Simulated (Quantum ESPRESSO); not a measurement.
# Run report: TiO, single-point calculation (part 2 of 2)

The same run, continued: TiO (P-6m2, 2 atoms in the cell); Kohn-Sham DFT of a periodic cell, PBEsol, GBRV 1.5 PBEsol, no spin polarisation (Quantum ESPRESSO 7.5); cutoff 612.26 eV, 10×10×8 k-mesh, fermi-dirac of 0.05 eV. The structure derives from an entry of the Crystallography Open Database. The volume is scaled by 0.94.

Geometry of the input (Å; fractional positions):
```
2.9691  0.0000  0.0000
-1.4846  2.5713  0.0000
0.0000  0.0000  3.1716
Ti 0.6667  0.3333  0.0000
O  0.0000  0.0000  0.5000
```

### The program's output, continued
```
          k = 0.0000 0.1155-0.4681 (   818 PWs)   bands (ev):

   -44.9797 -21.5925 -21.0621 -21.0301  -6.6134   5.0988   8.5957   8.7486
    12.3454  12.9695  13.2194  14.1681  14.4839  18.7894  18.8759

          k = 0.0000 0.2309 0.0000 (   832 PWs)   bands (ev):

   -44.9797 -21.3680 -21.1945 -21.0697  -6.9609   7.2405   7.7435   8.6429
    10.8780  13.3172  14.1525  14.1527  14.5028  15.0255  25.0983

          k = 0.0000 0.2309 0.1170 (   830 PWs)   bands (ev):

   -44.9774 -21.3974 -21.1905 -21.0675  -6.9020   7.1091   7.5237   8.6204
    11.1815  13.3312  13.7792  14.1957  14.5159  15.6354  24.6931

          k = 0.0000 0.2309 0.2340 (   833 PWs)   bands (ev):

   -44.9718 -21.4673 -21.1814 -21.0621  -6.7577   6.3762   7.6377   8.5603
    11.6686  13.2939  13.5374  14.0801  14.7281  16.6661  23.1492

          k = 0.0000 0.2309 0.3511 (   827 PWs)   bands (ev):

   -44.9662 -21.5359 -21.1727 -21.0566  -6.6102   5.7265   7.8302   8.4925
    11.9028  13.4619  13.4646  13.9906  14.7672  17.9047  21.4081

          k = 0.0000 0.2309-0.4681 (   824 PWs)   bands (ev):

   -44.9639 -21.5640 -21.1691 -21.0544  -6.5480   5.4825   7.9125   8.4623
    11.9431  13.4620  13.6471  13.8928  14.7501  18.8957  20.2193

          k = 0.0000 0.3464 0.0000 (   826 PWs)   bands (ev):

   -44.9595 -21.3481 -21.3342 -21.1009  -6.6869   6.3393   7.5437   8.6401
    11.1340  13.4551  14.0335  14.5430  14.6254  16.0293  24.1078

          k = 0.0000 0.3464 0.1170 (   834 PWs)   bands (ev):

   -44.9573 -21.3762 -21.3278 -21.0984  -6.6539   6.3855   7.3228   8.5642
    11.2920  13.4848  13.9923  14.3837  14.6804  16.5645  24.1190

          k = 0.0000 0.3464 0.2340 (   829 PWs)   bands (ev):

   -44.9519 -21.4401 -21.3159 -21.0926  -6.5744   6.3469   7.0290   8.3860
    11.5666  13.5218  14.0012  14.2126  14.8929  17.5396  23.4411

          k = 0.0000 0.3464 0.3511 (   830 PWs)   bands (ev):

   -44.9465 -21.5029 -21.3042 -21.0867  -6.4949   6.0544   7.0681   8.2148
    11.7165  13.6739  14.0899  14.1499  15.0101  18.4839  22.2498

          k = 0.0000 0.3464-0.4681 (   822 PWs)   bands (ev):

   -44.9443 -21.5288 -21.2994 -21.0842  -6.4620   5.9085   7.1242   8.1458
    11.7534  13.7809  14.1203  14.1459  15.0350  18.9701  21.6467

          k = 0.0000 0.4619 0.0000 (   842 PWs)   bands (ev):

   -44.9432 -21.4451 -21.3320 -21.1259  -6.4569   5.7127   7.3956   8.6246
    11.0126  13.9393  14.0450  14.6805  14.9233  16.9110  22.6204

          k = 0.0000 0.4619 0.1170 (   830 PWs)   bands (ev):

   -44.9410 -21.4393 -21.3566 -21.1233  -6.4461   5.7779   7.2567   8.5068
    11.1676  13.8305  14.0823  14.6969  14.9608  17.3601  22.5609

          k = 0.0000 0.4619 0.2340 (   832 PWs)   bands (ev):

   -44.9358 -21.4286 -21.4122 -21.1171  -6.4210   5.9305   6.9580   8.2441
    11.4749  13.6257  14.4014  14.6781  15.0594  18.2099  22.4781

          k = 0.0000 0.4619 0.3511 (   830 PWs)   bands (ev):

   -44.9305 -21.4762 -21.4091 -21.1108  -6.3972   6.0948   6.6716   8.0058
    11.7083  13.6986  14.6080  14.6820  15.1779  18.8418  22.5615

          k = 0.0000 0.4619-0.4681 (   828 PWs)   bands (ev):

   -44.9284 -21.5001 -21.4033 -21.1082  -6.3877   6.1917   6.5267   7.9129
    11.7957  13.7796  14.5733  14.7844  15.2369  19.0503  22.6564

          k = 0.0000-0.5774 0.0000 (   848 PWs)   bands (ev):

   -44.9369 -21.4870 -21.3258 -21.1354  -6.3668   5.4891   7.3419   8.6160
    10.9168  13.9038  14.3515  14.6917  15.0858  17.3919  21.8140

          k = 0.0000-0.5774 0.1170 (   840 PWs)   bands (ev):

   -44.9348 -21.4806 -21.3500 -21.1328  -6.3648   5.5568   7.2320   8.4826
    11.0862  13.9333  14.0980  14.9277  15.1042  17.7889  21.7483

          k = 0.0000-0.5774 0.2340 (   828 PWs)   bands (ev):

   -44.9296 -21.4651 -21.4078 -21.1264  -6.3610   5.7332   6.9707   8.1901
    11.4402  13.6369  14.5408  14.9637  15.1538  18.5562  21.7411

          k = 0.0000-0.5774 0.3511 (   826 PWs)   bands (ev):

   -44.9244 -21.4658 -21.4488 -21.1200  -6.3587   5.9819   6.6417   7.9292
    11.7381  13.7022  14.8476  14.9352  15.2346  19.0207  22.1879

          k = 0.0000-0.5774-0.4681 (   832 PWs)   bands (ev):

   -44.9223 -21.4891 -21.4426 -21.1174  -6.3582   6.2811   6.3067   7.8285
    11.8593  13.7931  14.7816  15.0560  15.3083  19.1214  23.3061

          k = 0.1000 0.1732 0.0000 (   830 PWs)   bands (ev):

   -44.9847 -21.3729 -21.1559 -21.0652  -7.0280   7.5264   7.7976   8.6052
    10.7656  13.3267  14.0968  14.1452  14.4997  14.7616  25.2187

          k = 0.1000 0.1732 0.1170 (   825 PWs)   bands (ev):

   -44.9824 -21.4029 -21.1523 -21.0630  -6.9628   7.2155   7.6938   8.6012
    11.1342  13.2807  13.7611  14.1700  14.4869  15.3935  24.6811

          k = 0.1000 0.1732 0.2340 (   833 PWs)   bands (ev):

   -44.9768 -21.4741 -21.1442 -21.0576  -6.8026   6.3369   7.8679   8.5764
    11.7228  13.1325  13.5077  14.1173  14.6760  16.4087  23.0712

          k = 0.1000 0.1732 0.3511 (   823 PWs)   bands (ev):

   -44.9711 -21.5441 -21.1364 -21.0522  -6.6381   5.6300   8.0559   8.5449
    12.0031  13.1990  13.4747  14.0340  14.6947  17.7002  21.2195

          k = 0.1000 0.1732-0.4681 (   828 PWs)   bands (ev):

   -44.9688 -21.5728 -21.1332 -21.0499  -6.5685   5.3673   8.1312   8.5326
    12.0416  13.2670  13.5598  13.9596  14.6669  18.8706  19.8316

          k = 0.1000 0.2887 0.0000 (   825 PWs)   bands (ev):

   -44.9665 -21.3550 -21.2753 -21.1014  -6.7832   6.7093   7.6156   8.5130
    11.2285  13.0986  13.9508  14.4640  14.7109  15.7916  24.6991

          k = 0.1000 0.2887 0.1170 (   835 PWs)   bands (ev):

   -44.9643 -21.3832 -21.2702 -21.0989  -6.7410   6.7544   7.3253   8.4734
    11.4235  13.1095  13.9895  14.3052  14.6646  16.3305  24.6501

          k = 0.1000 0.2887 0.2340 (   836 PWs)   bands (ev):

   -44.9588 -21.4494 -21.2592 -21.0929  -6.6385   6.4735   7.1667   8.3578
    11.7218  13.2068  13.9170  14.1793  14.8167  17.3017  23.4697

          k = 0.1000 0.2887 0.3511 (   829 PWs)   bands (ev):

   -44.9533 -21.5144 -21.2487 -21.0869  -6.5351   5.9709   7.3389   8.2495
    11.8120  13.4930  13.8824  14.1221  14.9165  18.3343  21.9937

          k = 0.1000 0.2887-0.4681 (   826 PWs)   bands (ev):

   -44.9511 -21.5410 -21.2444 -21.0844  -6.4920   5.7729   7.4144   8.2140
    11.8079  13.7181  13.8236  14.1034  14.9313  18.9603  21.1883

          k = 0.1000 0.4041 0.0000 (   833 PWs)   bands (ev):

   -44.9482 -21.3922 -21.3370 -21.1378  -6.5302   6.0278   7.4526   8.3873
    11.3509  13.4278  13.7515  14.7604  14.8776  16.9030  23.4306

          k = 0.1000 0.4041 0.1170 (   834 PWs)   bands (ev):

   -44.9460 -21.3882 -21.3608 -21.1351  -6.5122   6.0990   7.2585   8.3124
    11.4652  13.3807  14.0394  14.4561  14.9742  17.3210  23.3991

          k = 0.1000 0.4041 0.2340 (   832 PWs)   bands (ev):

   -44.9408 -21.4252 -21.3713 -21.1285  -6.4692   6.2229   6.9040   8.1295
    11.6702  13.4996  14.1692  14.4640  15.0251  18.1191  23.2501

          k = 0.1000 0.4041 0.3511 (   832 PWs)   bands (ev):

   -44.9355 -21.4845 -21.3590 -21.1218  -6.4272   6.1906   6.7435   7.9794
    11.7804  13.7165  14.1568  14.6629  15.1125  18.7921  22.7587

          k = 0.1000 0.4041-0.4681 (   834 PWs)   bands (ev):

   -44.9333 -21.5090 -21.3537 -21.1191  -6.4101   6.1203   6.7333   7.9339
    11.8054  13.8036  14.2171  14.7023  15.1660  19.0659  22.4271

          k = 0.1000 0.5196 0.0000 (   843 PWs)   bands (ev):

   -44.9369 -21.4633 -21.3259 -21.1603  -6.3690   5.6472   7.3600   8.2957
    11.2405  13.6265  14.1011  14.7151  14.9591  17.9003  22.1289

          k = 0.1000 0.5196 0.1170 (   839 PWs)   bands (ev):

   -44.9348 -21.4572 -21.3499 -21.1574  -6.3666   5.7168   7.2317   8.1977
    11.3520  13.7064  14.1598  14.5932  15.0821  18.2171  22.0705

          k = 0.1000 0.5196 0.2340 (   838 PWs)   bands (ev):

   -44.9296 -21.4425 -21.4075 -21.1504  -6.3615   5.8788   6.9474   7.9800
    11.6090  13.7141  14.4745  14.6160  15.1717  18.8161  22.0479

          k = 0.1000 0.5196 0.3511 (   831 PWs)   bands (ev):

   -44.9244 -21.4658 -21.4265 -21.1434  -6.3578   6.0712   6.6194   7.8208
    11.8349  13.7774  14.5876  14.9468  15.2322  19.1601  22.3955

          k = 0.1000 0.5196-0.4681 (   832 PWs)   bands (ev):

   -44.9223 -21.4892 -21.4205 -21.1405  -6.3566   6.2936   6.3295   7.7757
    11.9232  13.8248  14.6297  15.0635  15.2980  19.2262  23.0768

          k = 0.2000 0.3464 0.0000 (   836 PWs)   bands (ev):

   -44.9502 -21.3568 -21.3389 -21.1578  -6.5587   6.2526   7.4815   8.1439
    11.7448  12.8530  13.6134  14.7361  15.0145  17.0136  24.0001

          k = 0.2000 0.3464 0.1170 (   833 PWs)   bands (ev):

   -44.9480 -21.3678 -21.3484 -21.1549  -6.5377   6.3485   7.2146   8.1128
    11.8331  12.8725  13.9231  14.4920  15.0101  17.4001  23.9817

          k = 0.2000 0.3464 0.2340 (   829 PWs)   bands (ev):

   -44.9427 -21.4274 -21.3376 -21.1478  -6.4877   6.5214   6.7538   7.9910
    11.9131  13.1748  14.1596  14.4206  15.0014  18.1426  23.9920

          k = 0.2000 0.3464 0.3511 (   833 PWs)   bands (ev):

   -44.9374 -21.4876 -21.3257 -21.1406  -6.4383   6.2463   6.7902   7.9106
    11.8761  13.6276  14.0246  14.6669  15.0704  18.8029  22.8798

          k = 0.2000 0.3464-0.4681 (   834 PWs)   bands (ev):

   -44.9352 -21.5124 -21.3207 -21.1377  -6.4181   6.0961   6.8335   7.9082
    11.8394  13.8336  14.0120  14.7045  15.1302  19.0965  22.3599

          k = 0.2000 0.4619 0.0000 (   837 PWs)   bands (ev):

   -44.9369 -21.4133 -21.3259 -21.2121  -6.3726   5.9843   7.3900   7.7504
    11.9418  13.2045  13.3284  14.5948  15.2403  18.4994  22.9268

          k = 0.2000 0.4619 0.1170 (   839 PWs)   bands (ev):

   -44.9348 -21.4078 -21.3498 -21.2087  -6.3694   6.0720   7.1847   7.7194
    11.9504  13.2048  13.7689  14.4836  15.2040  18.7325  22.8786

          k = 0.2000 0.4619 0.2340 (   834 PWs)   bands (ev):

   -44.9296 -21.4103 -21.3912 -21.2005  -6.3624   6.2329   6.8180   7.6238
    11.9965  13.5214  14.2597  14.4589  15.1670  19.1462  22.7998

          k = 0.2000 0.4619 0.3511 (   837 PWs)   bands (ev):

   -44.9244 -21.4658 -21.3792 -21.1923  -6.3563   6.2921   6.5171   7.6374
    12.0349  13.8196  14.2683  14.9573  15.1884  19.3602  22.9092

          k = 0.2000 0.4619-0.4681 (   838 PWs)   bands (ev):

   -44.9223 -21.4893 -21.3736 -21.1889  -6.3540   6.3138   6.3700   7.6877
    12.0417  13.8761  14.3738  15.0790  15.2804  19.3900  23.2947

          k = 0.2000 0.5774 0.0000 (   844 PWs)   bands (ev):

   -44.9318 -21.4328 -21.3209 -21.2347  -6.3004   5.9032   7.3588   7.5811
    11.9050  13.2181  13.8573  14.1255  15.3205  19.4609  22.0730

          k = 0.2000 0.5774 0.1170 (   844 PWs)   bands (ev):

   -44.9297 -21.4269 -21.3445 -21.2311  -6.3041   5.9775   7.2154   7.5196
    11.9049  13.5274  13.9137  14.1849  15.2498  19.6245  22.0419

          k = 0.2000 0.5774 0.2340 (   842 PWs)   bands (ev):

   -44.9246 -21.4128 -21.4008 -21.2225  -6.3136   6.0968   6.9138   7.4386
    11.9951  13.8905  14.1669  14.4695  15.1665  19.8228  22.0493

          k = 0.2000 0.5774 0.3511 (   833 PWs)   bands (ev):

   -44.9195 -21.4574 -21.3980 -21.2138  -6.3240   6.1484   6.5736   7.5304
    12.1175  13.9075  14.4700  14.9892  15.1990  19.7376  22.2767

          k = 0.2000 0.5774-0.4681 (   836 PWs)   bands (ev):

   -44.9174 -21.4804 -21.3920 -21.2101  -6.3285   6.1940   6.3840   7.6099
    12.1681  13.8971  14.5991  15.1312  15.3355  19.6285  22.6350

          k = 0.3000 0.5196 0.0000 (   842 PWs)   bands (ev):

   -44.9299 -21.3893 -21.3190 -21.2953  -6.2749   6.2162   7.0811   7.3650
    12.5267  13.0522  13.2383  14.0352  15.4633  20.3381  22.5070

          k = 0.3000 0.5196 0.1170 (   839 PWs)   bands (ev):

   -44.9278 -21.3837 -21.3423 -21.2913  -6.2808   6.3174   6.9863   7.2325
    12.3668  13.3590  13.5404  14.0908  15.3537  20.3876  22.5380

          k = 0.3000 0.5196 0.2340 (   844 PWs)   bands (ev):

   -44.9227 -21.3987 -21.3696 -21.2817  -6.2954   6.3780   6.8112   7.1104
    12.2867  13.7183  14.1789  14.3443  15.1712  20.3289  22.4119

          k = 0.3000 0.5196 0.3511 (   842 PWs)   bands (ev):

   -44.9176 -21.4542 -21.3561 -21.2718  -6.3106   6.2234   6.5375   7.3847
    12.2999  13.9124  14.4166  15.0168  15.1265  20.0576  22.2790

          k = 0.3000 0.5196-0.4681 (   840 PWs)   bands (ev):

   -44.9155 -21.4771 -21.3505 -21.2677  -6.3171   6.1454   6.4198   7.5381
    12.3142  13.9296  14.5516  15.1148  15.3479  19.8824  22.3151

     the Fermi energy is    12.7010 ev

!    total energy              =    -151.54802199 Ry
     estimated scf accuracy    <          1.9E-10 Ry
     smearing contrib. (-TS)   =      -0.00005923 Ry
     internal energy E=F+TS    =    -151.54796277 Ry

     The total energy is F=E-TS. E is the sum of the following terms:
     one-electron contribution =     -43.24981624 Ry
     hartree contribution      =      29.79721027 Ry
     xc contribution           =     -24.93687876 Ry
     ewald contribution        =    -113.15847804 Ry

     convergence has been achieved in   9 iterations

     negative rho (up, down):  4.950E-04 0.000E+00

     Forces acting on atoms (cartesian axes, Ry/au):

     atom    1 type  1   force =    -0.00000000   -0.00000000    0.00000000
     atom    2 type  2   force =     0.00000000    0.00000000    0.00000000

     Total force =     0.000000     Total SCF correction =     0.000000

     Computing stress (Cartesian axis) and pressure

     negative rho (up, down):  4.950E-04 0.000E+00
          total   stress  (Ry/bohr**3)                   (kbar)     P=     -372.75
  -0.00204476  -0.00000000   0.00000000         -300.79       -0.00        0.00
  -0.00000000  -0.00204476   0.00000000           -0.00     -300.79        0.00
   0.00000000   0.00000000  -0.00351217            0.00        0.00     -516.66

=------------------------------------------------------------------------------=
   JOB DONE.
=------------------------------------------------------------------------------=
```

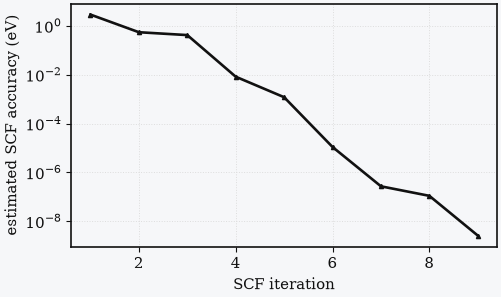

*Convergence of the self-consistent field: estimated SCF accuracy against the iteration.*

The field takes 9 iterations in all.

Cost: the PBEsol single point behind this (2 atoms in its input) took 8.5 s on 2 MPI ranks of Intel Xeon Platinum 8259CL (Skylake/Cascade Lake). The command was `OMP_NUM_THREADS=1 mpirun -n 2 pw.x -nk 2 -in pw.in > pw.out`. The host was shared, so the time is rough.
